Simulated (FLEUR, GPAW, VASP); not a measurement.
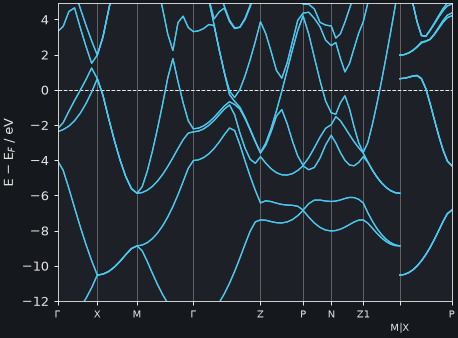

Band structure. Energies are counted from the Fermi level.

### Which of these calculations gave it?
A. rocksalt LaAs, space group Fm-3m, 2 atoms in the primitive cell (cubic a = 6.151 Å); LDA+U
B. Ge, space group I4_1/amd (No. 141), 2 atoms in the primitive cell (a = 5.149 Å, c = 2.795 Å (tetragonal axes)); PBE+SOC
C. rocksalt SnTe, space group Fm-3m (No. 225), 2 atoms in the primitive cell (cubic a = 6.302 Å); PBE

B. A metal: bands cross the Fermi level along this path. At P the nearest levels lie 4.29 eV below and 4.21 eV above the Fermi level. A body-centred tetragonal lattice: the path Γ–X–M–Γ–Z–P–N–Z1–M|X–P runs through the special points of its Brillouin zone.

Method: PBE, GPAW PAW data sets (gpaw-data 1.2.1), spin-orbit coupling, no magnetisation, 8×8×8 k mesh, 600 eV cutoff, Fermi-Dirac smearing of 0.05 eV (GPAW 26.7.0).

Spin-orbit coupling was added after a scalar SCF, so levels and gaps hold it while energy, forces, pressure and moments don't. This program's spin-orbit splittings come out too wide for heavy elements. The k mesh is thin for a metal, so its Fermi level is uncertain by some hundredths of an eV. This isn't the form of Ge at room conditions, which is diamond. Bands are joined in order of energy, so crossings between the computed points show as kinks or gaps. In reduced coordinates of the cell that was run, X is (0, 0, 0.5), M is (−0.5, 0.5, 0.5), Z is (0.324, 0.324, −0.324), P is (0.25, 0.25, 0.25), N is (0, 0.5, 0) and Z1 is (−0.324, 0.676, 0.324).

Timing: wall time, on one thread of Arm Neoverse V1 or Intel Xeon 6975P-C (Granite Rapids): PBE band structure in GPAW, 34 s. The hosts were shared with other jobs, which can slow a run.
